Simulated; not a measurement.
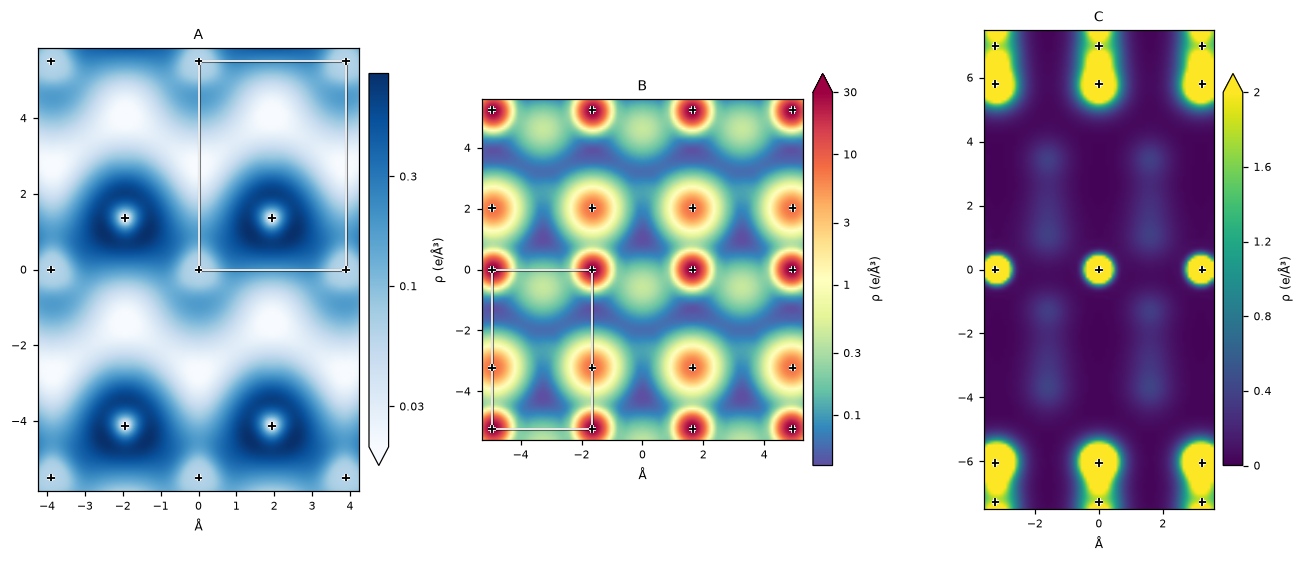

The valence pseudo-density of 3 systems, each on a plane through atoms (crosses mark nuclei in the plane).

Theory: DFT, PBE, plane waves, PAW.

System 1: MgO, the (100) plane of the conventional cell. Space group P6₃mc; started from the wurtzite prototype, which need not be the ambient phase; changed on purpose from its base cell (uniaxial z strain +4.0%).

System 2: AlGaP2, the (100) plane of the conventional cell. Space group P-4m2; a structure from a database of computed crystals, not necessarily the ambient phase; started from the database structure prototype, which need not be the ambient phase.

```
CELL_PARAMETERS angstrom
3.89780 0.00000 0.00000
0.00000 3.89780 0.00000
0.00000 0.00000 5.49745
ATOMIC_POSITIONS crystal
Al 0.50000 0.50000 0.50000
Ga 0.00000 0.00000 0.00000
P 0.00000 0.50000 0.25120
P 0.50000 0.00000 0.74880
```

System 3: LiCNO, the (010) plane of the conventional cell. Space group R3m; a structure from a database of computed crystals, not necessarily the ambient phase; started from the database structure prototype, which need not be the ambient phase; not relaxed (largest force 0.8 eV/Å); computed pressure about 4 GPa in this cell.

```
CELL_PARAMETERS angstrom
3.23540 0.00000 0.00000
-1.61770 2.80194 0.00000
0.00000 0.00000 14.24758
ATOMIC_POSITIONS crystal
Li 0.00000 0.00000 0.00658
Li 0.66667 0.33333 0.33991
Li 0.33333 0.66667 0.67325
C 0.33333 0.66667 0.16378
C 0.00000 0.00000 0.49711
C 0.66667 0.33333 0.83044
N 0.33333 0.66667 0.08074
N 0.00000 0.00000 0.41407
N 0.66667 0.33333 0.74740
O 0.33333 0.66667 0.24891
O 0.00000 0.00000 0.58224
O 0.66667 0.33333 0.91557
```

Match each panel to its system.

Panel A is system 2, AlGaP2: the plane holds Al and P. Al–P (2.38 Å): ρ is about 0.51 e/Å³ halfway. Panel B is system 1, MgO: the plane holds Mg and O. Mg–O (2.01 Å): ρ at the midpoint is about 0.41 e/Å³. Panel C is system 3, LiCNO: the plane holds Li, C, N and O. C–N (1.18 Å): ρ is about 3.3 e/Å³ halfway.

Wall times with 4 atoms in the input: PBE single point, 7.1 s on 2 threads of Arm Neoverse N1; PBE band structure, 8.8 s on 2 threads of Arm Neoverse N1; PBE relaxation, 27 s on 2 threads of Intel Xeon Platinum 8488C (Sapphire Rapids). Launch command: `dft run input.yaml --threads 2 --pin off --max-ram 2211MiB --backend cpu --events-out ev --progress --plain --runs-dir out`. This isn't a like-for-like benchmark. The hosts were shared, so the times are rough. The program was a development build.
